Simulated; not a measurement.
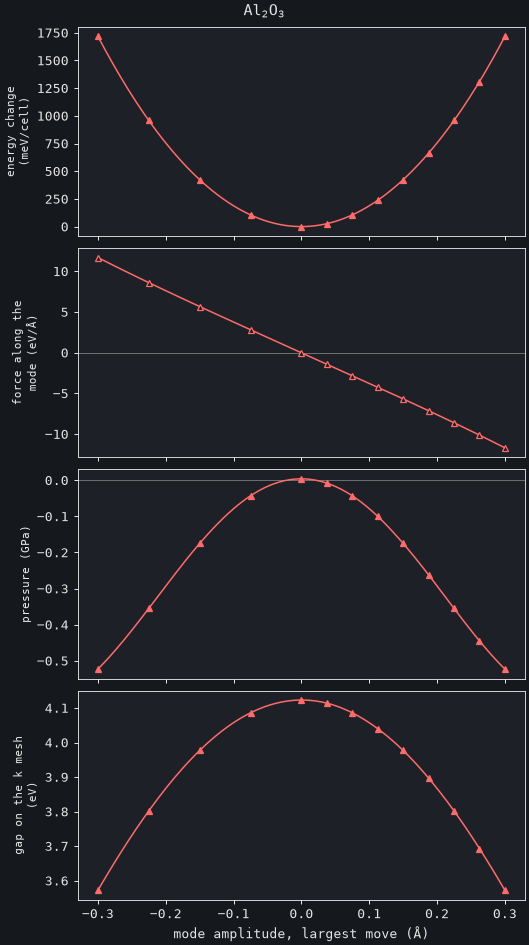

The picture above shows the energy change, force along the mode, pressure and gap on the k mesh against mode amplitude for Al₂O₃, space group Pnnm (No. 58).

Cell as given: a = 4.629 Å, b = 9.609 Å, c = 2.995 Å, α = 90.00°, β = 90.00°, γ = 90.00°; 10 atoms.

Computed with an electronic-structure code: a normal mode of the cell frozen into a crystal at growing amplitude, by plane-wave density functional theory with PAW datasets, free energies less that of the undisturbed cell, pressure positive in compression; scalar-relativistic. Level: r2SCAN, no spin polarisation.

- wave cutoff: 500 eV
- k mesh: 6×4×8
- occupations: Gaussian
- smearing width: 0.05 eV
- k shift: (0, 0, 0) (mesh steps)
- start: relaxed

The points at mode amplitude −0.225, −0.075, 0.15 and 0.3 follow from computed ones by symmetry.

Give the values behind the plot as a table.

| mode amplitude, largest move (Å) | energy change (meV/cell) | force along the mode (eV/Å) | pressure (GPa) | gap on the k mesh (eV) |
| --- | --- | --- | --- | --- |
| −0.3000 | 1718.0 | 11.7 | −0.523 | 3.572 |
| −0.2250 | 958.2 | 8.6 | −0.355 | 3.802 |
| −0.1500 | 423.5 | 5.7 | −0.175 | 3.977 |
| −0.0750 | 105.5 | 2.8 | −0.043 | 4.086 |
| 0.0000 | 0.0 | 0.0 | 0.004 | 4.123 |
| 0.0375 | 26.4 | −1.4 | −0.008 | 4.114 |
| 0.0750 | 105.5 | −2.8 | −0.043 | 4.086 |
| 0.1125 | 237.8 | −4.2 | −0.100 | 4.040 |
| 0.1500 | 423.5 | −5.7 | −0.175 | 3.977 |
| 0.1875 | 663.4 | −7.1 | −0.262 | 3.897 |
| 0.2250 | 958.2 | −8.6 | −0.355 | 3.802 |
| 0.2625 | 1309.2 | −10.1 | −0.445 | 3.693 |
| 0.3000 | 1718.0 | −11.7 | −0.523 | 3.572 |

Time and hardware: 9 of the runs behind this (r2SCAN single point; inputs of 10 atoms) took 21 to 33 s of wall time each (median 27 s), on 2 threads of Intel Xeon Platinum 8259CL (Skylake/Cascade Lake) or Intel Xeon Platinum 8488C (Sapphire Rapids). Launch command: `dft run input.yaml --threads 2 --pin off --max-ram 5120MiB --backend cpu --events-out ev --progress --plain --runs-dir out`. The hosts were shared, and the program was a development build.
